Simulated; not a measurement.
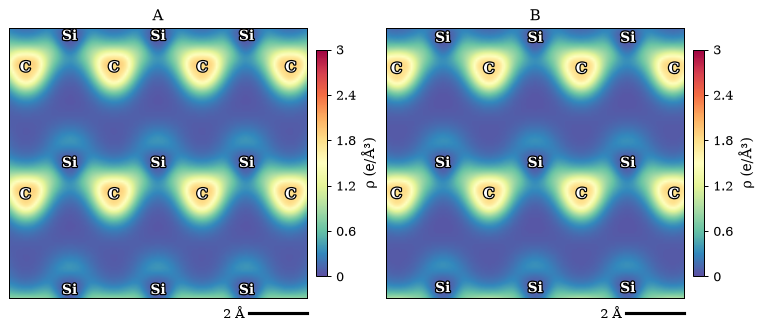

SiC. The valence charge density (pseudo) of two cells that differ in size and shape, on the (11̄0) plane of each (indices in the axes of the calculation cell), at one length scale and on one colour scale: B has 10.7 Å³ an atom and A 10.0.

Space group I-4m2.

Level of theory: DFT PBE, scalar-relativistic, plane waves, PAW.

The density is the valence pseudo-density of a PAW calculation; it isn't the true density close to the nuclei.

The larger cell:

```yaml
crystal:
  lattice:
    - [0.00000, 2.23922, 2.14139]
    - [2.23922, 0.00000, 2.14139]
    - [2.23922, 2.23922, 0.00000]
  atoms:
    - { symbol: Si, position: [0.00000, 0.00000, 0.00000] }
    - { symbol: C, position: [0.75000, 0.75000, 0.75000] }
```

The smaller cell: a = 3.052 Å, b = 3.052 Å, c = 3.028 Å, α = 60.25°, β = 60.25°, γ = 59.50°.

Question: What changes from the larger cell to the smaller?

Answer: From the larger cell to the smaller, the shortest Si–C contact goes from 1.91 to 1.86 Å, and the density at its midpoint from 0.85 to 0.92 e/Å³; the pressure goes from −4.7 to 12 GPa; the Kohn–Sham gap goes from 0.95 eV to 1.2 eV.

Cost: two timed runs behind this (PBE single point; inputs of 2 atoms) took 4.3 s of wall time each, on one thread of Arm Neoverse V1. Launch command: `dft run input.yaml --threads 1 --pin off --max-ram 2560MiB --backend cpu --events-out ev --progress --plain --runs-dir out`. The hosts were shared, so the times are rough. The program was a development build.
